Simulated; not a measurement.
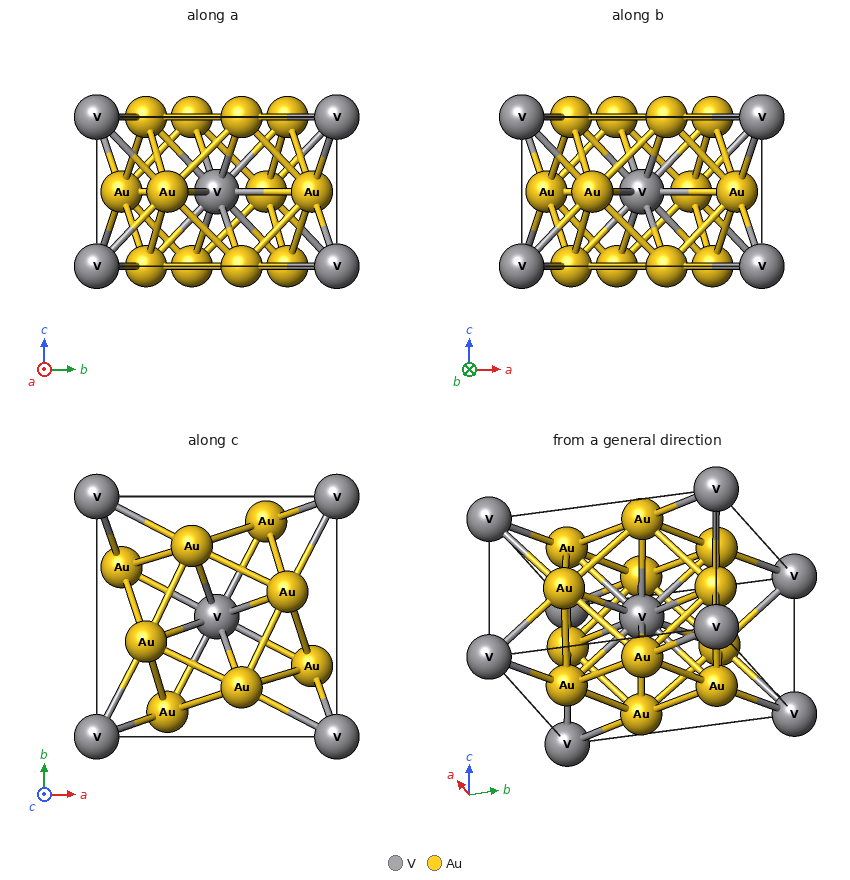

Figure: ball-and-stick view along the a axis, along the b axis, along the c axis and from a general direction. The wireframe shows the conventional unit cell.

The bonds drawn are Au–Au up to 3.18 Å, Au–V up to 3.21 Å (cut-off distances).

**Formula?**

VAu₄. The cell holds 2 V, 8 Au, counting shared atoms by their share.

**What are the crystal system and the lattice centring?**

Body-centred tetragonal.

**Determine the space group.**

I4/m (No. 87), with V on 2a and Au on 8h.

**What is V bonded to?**

Each V has twelve Au in a cuboctahedral arrangement.

**What kind of network do the bonds form?**

The bonds build a three-dimensional framework.

Provenance: a structure listed in the Materials Project. It is drawn as it came out of a relaxation with DFT PBE, scalar-relativistic, plane waves, PAW.

Timing: the PBE cell relaxation behind this (5 atoms in its input) took 14 min (wall time) on one thread of Arm Neoverse V1, with a peak memory of 1.5 GiB. The host was shared, so the time is rough. The program was a development build.
